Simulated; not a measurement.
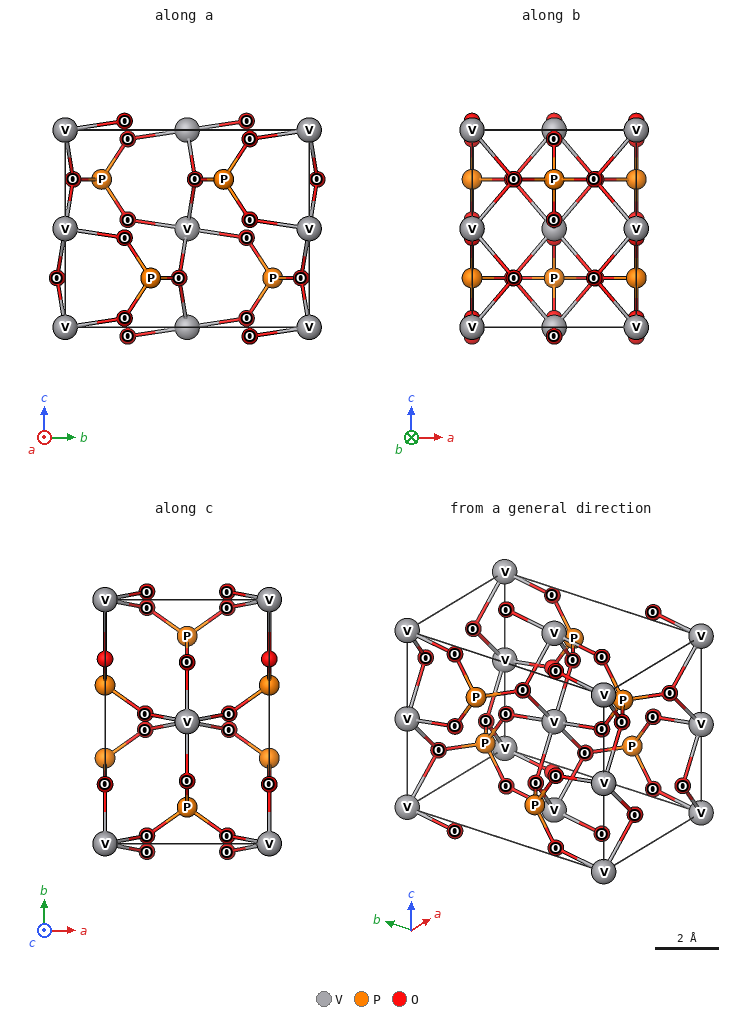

The figure gives a ball-and-stick picture of the atoms, viewed along the a axis, along the b axis, along the c axis and from a general direction. The lines enclose the conventional unit cell; boundary atoms appear with their images.

Q: What is the formula unit?

A: VPO4. The cell holds 4 V, 4 P, 16 O, counting shared atoms by their share.

Q: Which Bravais lattice does it have?

A: Base-centred orthorhombic.

Q: Which atoms are bonded to V?

A: Each V has six O in a distorted octahedral arrangement at about 1.9 to 2.1 Å. Some metal-metal contacts may not be counted.

Q: Does the bonding give isolated units, chains, sheets or a framework?

A: The bonds build a three-dimensional framework.

The cell started as a structure as deposited in the Crystallography Open Database. The atoms were relaxed in a fixed cell with DFT, PBE, plane-wave PAW, scalar-relativistic, frozen cores.

Time and hardware: the run behind this (12 atoms in its input) took 1.7 min of wall time on one thread of Intel Xeon Platinum 8259CL (Skylake/Cascade Lake), with a peak memory of 0.71 GiB. The host was shared with other jobs. The program was a development build.
